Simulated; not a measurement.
**Ti: single-point calculation**

System: Ti (Im-3m, 2 atoms in the cell).
Method: DFT r2SCAN, scalar-relativistic, plane waves, PAW, no spin polarisation.

The structure derives from an entry of the Crystallography Open Database. It belongs to a series of runs on one base structure; here: equal strain along all axes, cell held, atoms relaxed: +1.0 %. Figures and captions count atoms from 1; the log counts them from 0 in places.

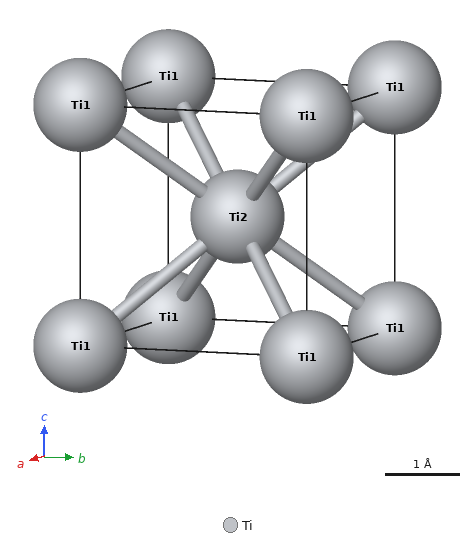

**Figure 1.** The input geometry (ball-and-stick view of the cell of the calculation, seen slightly off an axis; atoms are numbered from 1 in the order of the input). An atom can appear more than once, as a periodic image. Near neighbours in the periodic cell (some may lie outside the picture): Ti has 8 Ti at 2.84 Å.

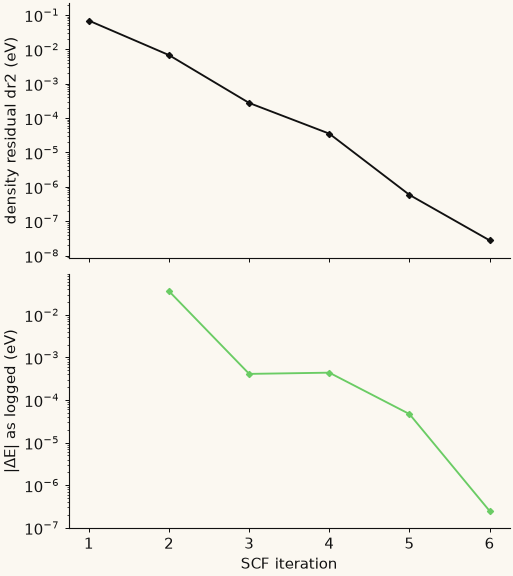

**Figure 2.** Convergence of the self-consistent field: density residual dr2 and size of the energy change against the SCF iteration. The residual falls at every step.

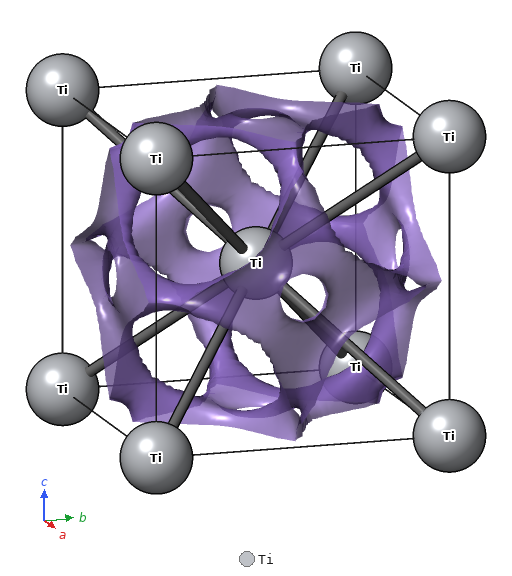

**Figure 3.** Isosurface of the ELF at 0.55 (purple), seen slightly off an axis. Core shells and regions of very low density are left out. Sticks mark near contacts. The outline is the cell set on symmetry axes. Profiles from the grid: Ti–Ti (2.84 Å): the ELF is about 0.15 at the midpoint; no localised pair between them. The plotted fields are those of the smooth pseudo-waves, so they aren't physical inside the PAW spheres.

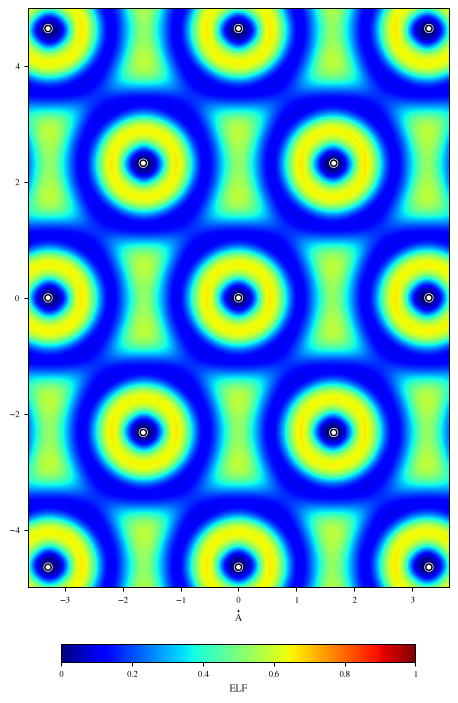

**Figure 4.** Electron localisation function on the (101̄) plane of the conventional cell. Circles mark the nuclei in the plane (Ti). Atoms in the plane: Ti. Ti–Ti (2.84 Å): the ELF is about 0.15 at the midpoint; no localised pair between them. The ELF has a maximum of about 0.60 in the space between the atoms. The strong features right at Ti lie inside the PAW spheres (semicore, d or f shells) and say nothing about bonding.

The input and output of the run follow.

**Input file**
```yaml
crystal:
  lattice:
    - [3.2843076382, 0.0, 0.0]
    - [0.0, 3.2843076382, 0.0]
    - [0.0, 0.0, 3.2843076382]
  atoms:
    - { symbol: Ti, position: [0.0, 0.0, 0.0] }
    - { symbol: Ti, position: [0.5, 0.5, 0.5] }
basis:
  ecutwfc: 500
kpoints:
  mp_grid: { grid: [16, 16, 16] }
hamiltonian:
  xc: r2scan
scf:
  occupations: { method: gaussian, width: 0.1 }
output:
  forces: true
  stress: true
  eigenvalues: true
  write_density: true
  write_potential: true
  elf: true
  volumetric_format: npy
```

Command:
```bash
dft run input.yaml --threads 1 --pin off --max-ram 2560MiB --backend cpu --events-out ev --progress --plain --runs-dir out
```

**What the program printed**
```
Engine: dft, aarch64-unknown-linux-gnu
Pseudopotentials: kind: paw
Pseudopotential: Ti, paw, valence charge 12, recommended cutoff 500 eV (meta_gga), Ti.paw
Functional definition: r2SCAN
  parameter k0 = 0.174
  parameter k1 = 0.065
  parameter a1 = 4.9479
  exchange = r2scan_x(k0 = k0, k1 = k1, a1 = a1)
  correlation = r2scan_c
Crystal: 2 atoms, lattice volume = 35.427 Å³
Basis set: ecut = 500 eV, 895 PW (Γ), exchange–correlation on 96×96×96 points (64 copies of the dense FFT grid, shifted against one another)
Bands: 16, of which v1, the nominal top of the filled ones, is band 12 counted from 1 (11 counted from 0)
Symmetry: 96 space group operations
Space group: Im-3m (ITA 229), of the structure as read, at distance tolerance 3.3e-5 Å
k-points: 165 of 4096
Non-local potential: Ti, projectors of the file, l = 0: 3, l = 1: 2, l = 2: 3, l = 3: 1
PAW form: soft (Blöchl's): semilocal exchange-correlation on the pseudo side does not see the compensation charge
PAW frozen core: Ti, regenerated for the run's functional (the file was generated under x = pbe(κ = 0.804, μ = 0.2195149727645171), c = pbe(β = 0.06672455060314922))
PAW one-centre angular grid: Ti, 590 points (default); XC on 160 Gauss nodes
Initial density: superposition of atomic densities (neutral atoms: chi_scale 0, normalization atom), corrected by the library's trained network
Initial wavefunctions: pseudopotential atomic-orbital guess
Functional: x = r2scan, c = r2scan; τ floored in thin density (d = 2e-4 eV/Å³)
SCF iter   1: F=—  HF=-5008.430862 eV  |F-HF|=—  |Δ(HF+E_count)|=         —  Δρ=1.48e-2  dr2=6.83e-2  dr2_τ=1.24e-2  ethr=1.77e-3  ⟨swp⟩=3.4  Hψ=11378  notcnv=0
preconditioner: auto → none  [metal: Δε(μ)=0.004 eV  Ē_g=3.127 eV  σ=0.100 eV  W_gap=0.02  n_scr=6 (ndim 8)  ℏωp=17.6 eV  f_vac=0.000  D(μ)=4.50/eV (n_scr^D=80)  sad-step TF]
SCF iter   2: F=—  HF=-5008.466651 eV  |F-HF|=—  |Δ(HF+E_count)|=   3.58e-2  Δρ=4.65e-3  dr2=6.78e-3  dr2_τ=6.63e-4  ethr=2.85e-4  ⟨swp⟩=2.3  Hψ=5968  notcnv=0  defer=36
SCF iter   3: F=—  HF=-5008.467062 eV  |F-HF|=—  |Δ(HF+E_count)|=   4.10e-4  Δρ=1.36e-3  dr2=2.75e-4  dr2_τ=8.98e-5  ethr=2.83e-5  ⟨swp⟩=2.9  Hψ=4654  notcnv=0  defer=36
SCF iter   4: F=—  HF=-5008.467500 eV  |F-HF|=—  |Δ(HF+E_count)|=   4.38e-4  Δρ=4.48e-4  dr2=3.52e-5  dr2_τ=3.46e-6  ethr=1.15e-6  ⟨swp⟩=2.0  Hψ=4261  notcnv=0  defer=36
SCF iter   5: F=—  HF=-5008.467547 eV  |F-HF|=—  |Δ(HF+E_count)|=   4.67e-5  Δρ=4.98e-5  dr2=5.83e-7  dr2_τ=1.81e-8  ethr=1.47e-7  ⟨swp⟩=2.5  Hψ=4548  notcnv=0  defer=36
SCF iter   6: F=-5008.467547 eV  HF=-5008.467547 eV  |F-HF|=7.46e-9  |Δ(HF+E_count)|=   2.48e-7  Δρ=9.74e-6  dr2=2.77e-8  dr2_τ=5.03e-10  ethr=4.17e-10  ⟨swp⟩=8.5  Hψ=16399  notcnv=0
SCF 1 converged in 6 iterations: F = -5008.467547 eV  dr2 = 2.77e-8
  greatest PAW one-centre occupation: 1.000 electrons in one spin orbital (limit 2), on the Ti atom at site 1 (counted from 0), in its partial waves of l = 1
SCF converged after 6 iterations
Free energy (F): -5008.467547 eV
Harris-Foulkes:  -5008.467547 eV  (|F-HF|=7.46e-9)
Internal energy: -5008.444753 eV  (E = F + TS)
E sigma→0 (E₀):  -5008.456150 eV
Entropy (-TS):   -0.022794 eV (-11.397 meV/atom)
Fermi energy:    12.827219 eV
--- Per-component energies (eV) ---
  E_band       = -348.401327
  E_kinetic    = 543.921103
  E_local      = -1640.570648  (includes V_loc(G=0)·N_el)
  E_nonlocal   = 15.006053
  E_hartree    = 669.951705
  E_xc         = -185.135922
  E_vxc        = -264.649165  (∫ρ·V_xc dr)
  E_paw        = -2113.478824  (= ΣΔE_a)
  E_vpaw       = -360.267636  (= ΣTr[D̂ρ^β])
  E_aug_tail   = 0.000197  (compensation charges beyond the density's cutoff)
  E_vtau       = 18.248693  (kinetic-family band-sum trace: ∫τ·v_τ [+ j·A + Jᵃ·Aᵃ] dr)
  E_ewald      = -2297.631503
  E_core_change = -0.506914  (= ΣΔE_core)
  E_smearing   = -0.022794  (= −TS)
  E_closure    = 0.000000  (closes the sum)
  Σ components = -5008.467547   (vs F -5008.467547, Δ=0.00e0)
--- Forces (eV/Å), atoms counted from 1 ---
  atom   1  Ti     0.00000000     0.00000000     0.00000000
  atom   2  Ti     0.00000000     0.00000000    -0.00000000
  max |Σ_I F_I| component: 5.50e-29 eV/Å
--- Stress (GPa, compression-positive) ---
       -3.124395      -0.000000      -0.000000
       -0.000000      -3.124395       0.000000
        0.000000       0.000000      -3.124395
  P = ⅓ Tr σ = -3.1244 GPa (-31.244 kbar)
--- Band table (eV; the first three rows and the last of 165) ---
  k-point 0: bands = ["-46.1510", "-45.9379", "-21.4072", "-21.4072", "-21.4072", "-20.9646", "-20.9646", "-20.9646", "6.5021", "10.6347", "10.6347", "13.9440", "13.9440", "13.9440", "15.6803", "15.6803"]
  k-point 1: bands = ["-46.1486", "-45.9396", "-21.4076", "-21.4026", "-21.4026", "-20.9737", "-20.9686", "-20.9686", "6.5711", "10.6661", "10.6737", "13.9359", "13.9359", "13.9687", "15.6200", "15.7024"]
  k-point 2: bands = ["-46.1415", "-45.9446", "-21.4083", "-21.3893", "-21.3893", "-21.0002", "-20.9803", "-20.9803", "6.7755", "10.7510", "10.7901", "13.9152", "13.9152", "14.0421", "15.4432", "15.7662"]
  k-point 164: bands = ["-46.0152", "-46.0152", "-21.2858", "-21.2858", "-21.2858", "-21.2858", "-21.2858", "-21.2858", "12.1674", "12.1674", "12.1674", "12.1674", "12.1674", "12.1674", "16.0868", "16.0868"]
```

**Summary**

| quantity | value |
| --- | --- |
| outcome | converged |
| space group (tolerance 0.01 Å) | Im-3m (229) |
| electrons treated | 24 |
| free energy | −5008.4675 eV |
| Fermi energy | 12.827 eV |
| gap on the k-point mesh | none (metallic) |
| pressure | −3.12 GPa |
| largest force (length of the vector) | under 0.001 eV/Å |
| hardware | 1 thread of Arm Neoverse V2, 24 GiB of memory available, shared host |
| wall time | 11 s |
| peak memory | 0.38 GiB |
